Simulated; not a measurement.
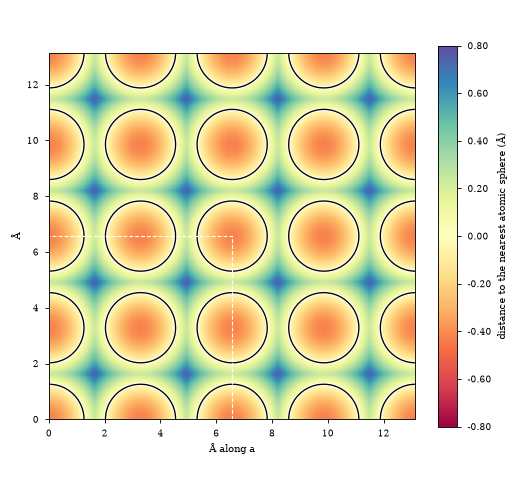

Map of the distance to the nearest atomic sphere in TePb (Fm-3m), computed on the section y = 0.250 (parallel to a and c; the dashed line is one cell). The black line marks the spheres' surfaces; positive values are empty space; unlabelled circles belong to atoms above or below the section.

Atoms are hard spheres with Shannon crystal radii (six-coordinate where tabulated): Te 2.07 Å, Pb 1.33 Å.

Origin of the cell: coordinates from a relaxation with DFT PBE, scalar-relativistic, plane waves, PAW.

```yaml
crystal:
  lattice:
    - [6.56961, 0.00000, 0.00000]
    - [0.00000, 6.56961, 0.00000]
    - [0.00000, 0.00000, 6.56961]
  atoms:
    - { symbol: Te, position: [0.00000, 0.00000, 0.00000] }
    - { symbol: Pb, position: [0.00000, 0.00000, 0.50000] }
    - { symbol: Te, position: [0.00000, 0.50000, 0.50000] }
    - { symbol: Pb, position: [0.00000, 0.50000, 0.00000] }
    - { symbol: Te, position: [0.50000, 0.00000, 0.50000] }
    - { symbol: Pb, position: [0.50000, 0.00000, 0.00000] }
    - { symbol: Te, position: [0.50000, 0.50000, 0.00000] }
    - { symbol: Pb, position: [0.50000, 0.50000, 0.50000] }
```

Where is the largest hole in this section, and how large is it?

At 0.250, 0.250, 0.250 (fractional), where the distance reaches 0.77 Å; it is enclosed by 4 Te in a tetrahedral arrangement. It is the largest hole of the crystal.

How much of the crystal lies outside the spheres?

About 34 % of the cell's volume, and 53 % of this section's area.

What can pass through?

The largest sphere that fits anywhere has a diameter of 1.55 Å; the largest that can travel through the crystal, about 0.7 Å.

Cost: the PBE cell relaxation behind this (6 atoms in its input) took 63 s of wall time on one thread of Intel Xeon 6975P-C (Granite Rapids), with a peak memory of 1 GiB. Launch command: `dft run input.yaml --threads 1 --pin off --max-ram 2560MiB --backend cpu --events-out ev --progress --plain --runs-dir out`. The host was shared, and the program was a development build.
